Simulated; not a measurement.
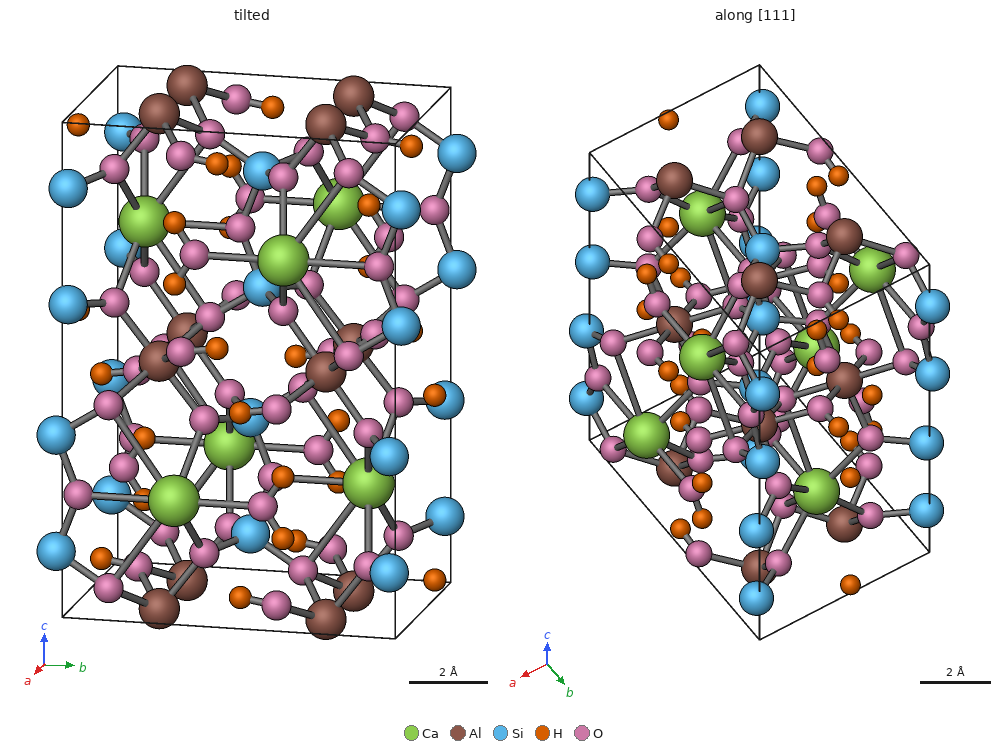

Ball-and-stick representation of a periodic structure, projected slightly off an axis and along [111]. Lines trace the edges of the conventional unit cell. Cell: a = 5.899 Å, b = 8.901 Å, c = 13.266 Å, α = 90.00°, β = 90.00°, γ = 90.00°.

The structure is one of CaAl2Si2H4O10. The space group is Cmcm (No. 63); the lattice is base-centred orthorhombic. It has 76 atoms to the cell (4 Ca, 8 Al, 8 Si, 16 H, 40 O). The coordination shell of Ca holds eight O at about 2.4 to 3.0 Å. The neighbours of Al are six O in a distorted octahedral arrangement at about 1.9 to 2.0 Å. The coordination shell of Si holds four O in a tetrahedral arrangement at about 1.6 Å. Each H is bonded to one O at about 1.0 Å. Taking every contact within bonding distance, one finds O 3 to 4 (mean 3.2). The bonds build a three-dimensional framework.

The model was built from a structure listed in the Materials Project. Earlier steps of the study may have refined or changed the cell and positions. It went into a calculation with the program.

Timing: the run behind this (38 atoms in its input) took 56 s on one thread of Intel Xeon 6975P-C (Granite Rapids). The command was `dft run input.yaml --threads 1 --pin off --max-ram 2560MiB --backend cpu --events-out ev --progress --plain --runs-dir out`. The host was shared with other jobs. The program was a development build.
